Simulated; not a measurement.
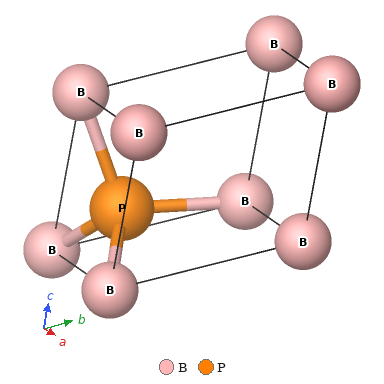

System: BP, space group F-43m (No. 216). The picture shows the cell.

Structure:
```xyz
2
Lattice="0.0000 2.2742 2.2742 2.2742 0.0000 2.2742 2.2742 2.2742 0.0000" Properties=species:S:1:pos:R:3 pbc="T T T"
B     0.0000    0.0000    0.0000
P     1.1371    1.1371    1.1371
```

Calculation: harmonic phonon frequencies at the irreducible points of a q mesh with atoms at rest in the given cell, q in fractions of the reciprocal cell vectors, no long-range term at q = 0, imaginary frequencies are negative, the first points where there are many; plane waves with PAW datasets. Level: PBE, no spin polarisation.

wave cutoff 420 eV; k mesh 12×12×12; occupations fixed; pressure 0 GPa; phonon method linear response; q mesh 4×4×4.

Predict the phonon frequencies at several wave vectors (in fractions of the reciprocal vectors of the given cell).

No frequency is imaginary, so the structure is stable to these displacements at the wave vectors computed. The highest mode among the wave vectors computed lies at 799.6 cm⁻¹, at (0 0 0) (at the zone centre itself the field of polar modes is left out).

| at | frequency (cm⁻¹) |
| --- | --- |
| (0 0 0) | 0.0 |
| (0 0 0) | 0.0 |
| (0 0 0) | 0.0 |
| (0 0 0) | 799.6 |
| (0 0 0) | 799.6 |
| (0 0 0) | 799.6 |
| (0 0 0.25) | 178.0 |
| (0 0 0.25) | 178.0 |
| (0 0 0.25) | 343.4 |
| (0 0 0.25) | 771.1 |
| (0 0 0.25) | 771.1 |
| (0 0 0.25) | 785.9 |
| (0 0 −0.5) | 224.6 |
| (0 0 −0.5) | 224.6 |
| (0 0 −0.5) | 505.6 |
| (0 0 −0.5) | 751.2 |
| (0 0 −0.5) | 757.4 |
| (0 0 −0.5) | 757.4 |
| (0 0.25 0.25) | 238.6 |
| (0 0.25 0.25) | 238.6 |
| (0 0.25 0.25) | 360.3 |
| (0 0.25 0.25) | 740.0 |
| (0 0.25 0.25) | 740.0 |
| (0 0.25 0.25) | 799.1 |
| (0 0.25 −0.5) | 284.1 |
| (0 0.25 −0.5) | 362.3 |
| (0 0.25 −0.5) | 455.8 |
| (0 0.25 −0.5) | 693.1 |
| (0 0.25 −0.5) | 719.6 |
| (0 0.25 −0.5) | 777.0 |
| (0 0.25 −0.25) | 261.7 |
| (0 0.25 −0.25) | 351.7 |
| (0 0.25 −0.25) | 410.3 |
| (0 0.25 −0.25) | 705.9 |
| (0 0.25 −0.25) | 732.6 |
| (0 0.25 −0.25) | 778.4 |
| (0 −0.5 −0.5) | 313.4 |
| (0 −0.5 −0.5) | 313.4 |
| (0 −0.5 −0.5) | 525.1 |
| (0 −0.5 −0.5) | 700.9 |
| (0 −0.5 −0.5) | 700.9 |
| (0 −0.5 −0.5) | 780.7 |
| (0.25 −0.5 −0.25) | 366.6 |
| (0.25 −0.5 −0.25) | 412.3 |
| (0.25 −0.5 −0.25) | 434.9 |
| (0.25 −0.5 −0.25) | 660.7 |
| (0.25 −0.5 −0.25) | 700.2 |
| (0.25 −0.5 −0.25) | 770.3 |

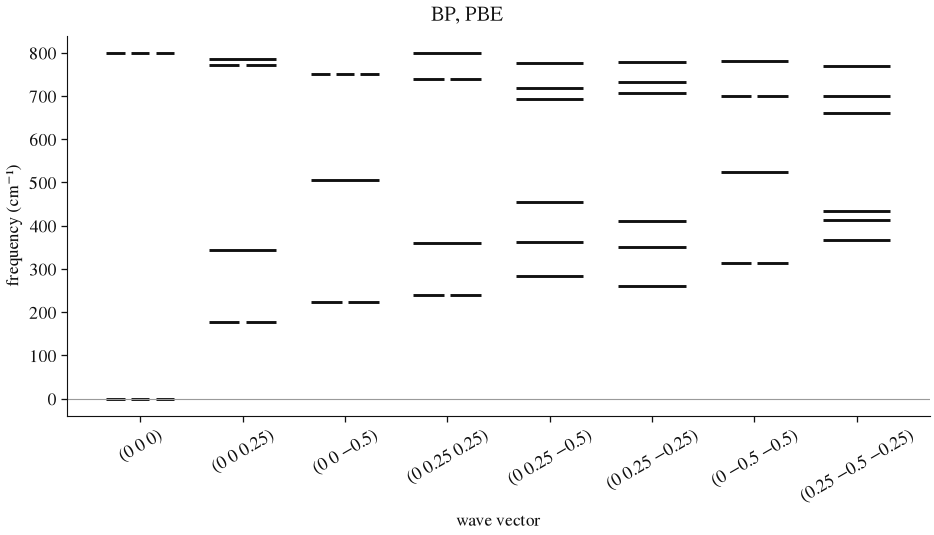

Imaginary frequencies are drawn as negative.

Timing: the PBE phonon run behind this took 1.7 min on one thread of AMD EPYC 9R45 (Zen 5), with a peak memory of 1.1 GiB. Command: `dft run input.yaml --threads 1 --pin off --max-ram 2560MiB --backend cpu --events-out ev --progress --plain --runs-dir out`. The host was shared, and the program was a development build.
